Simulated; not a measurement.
Here is a crystal structure:

```cif
data_structure
_symmetry_space_group_name_H-M 'P 1'
_symmetry_Int_Tables_number 1
_cell_length_a 4.1354
_cell_length_b 4.1354
_cell_length_c 9.6908
_cell_angle_alpha 90.000
_cell_angle_beta 90.000
_cell_angle_gamma 90.000
_cell_volume 165.73
loop_
_atom_site_label
_atom_site_type_symbol
_atom_site_fract_x
_atom_site_fract_y
_atom_site_fract_z
_atom_site_occupancy
Y1 Y 0.00000 0.00000 0.00000 1
Si1 Si 0.00000 0.00000 0.37500 1
Si2 Si 0.50000 0.50000 0.12500 1
Os1 Os 0.00000 0.50000 0.25000 1
Os2 Os 0.50000 0.00000 0.25000 1
Y2 Y 0.50000 0.50000 0.50000 1
Si3 Si 0.50000 0.50000 0.87500 1
Si4 Si 0.00000 0.00000 0.62500 1
Os3 Os 0.50000 0.00000 0.75000 1
Os4 Os 0.00000 0.50000 0.75000 1
```

> What does this file describe?

The structure is one of YSi2Os2. The lattice is body-centred tetragonal and the space group I4/mmm (No. 139). Among the common structure types it is ThCr₂Si₂ type. The cell has 10 atoms, namely 2 Y, 4 Si, 4 Os. Each Y has ten Si and eight Os (3.17 to 3.63 Å to Si, 3.19 Å to Os). Each Si has five Y, four Os and one Si (3.17 to 3.63 Å to Y, 2.40 Å to Os, 2.42 Å to Si). Some metal-metal contacts may not be counted. The bonds build a three-dimensional framework.

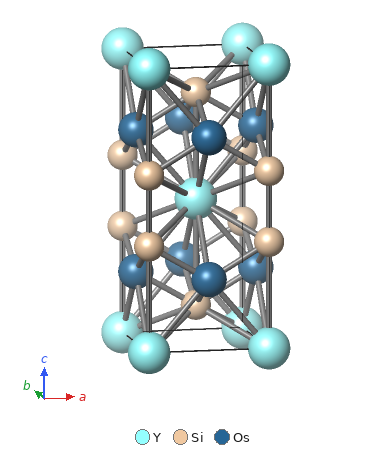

A ball-and-stick rendering, viewed slightly off an axis. The frame is the conventional unit cell; atoms at its boundary are shown with their periodic copies.

Provenance: a structure as deposited in the Crystallography Open Database. Earlier steps of the study may have refined or changed the cell and positions. A calculation with the program used it as input.

Run time: the PBE single point behind this (5 atoms in its input) took 4.4 s of wall time on one thread of Arm Neoverse V1. Command: `dft run input.yaml --threads 1 --pin off --max-ram 2560MiB --backend cpu --events-out ev --progress --plain --runs-dir out`. The host was shared with other jobs. The program was a development build.
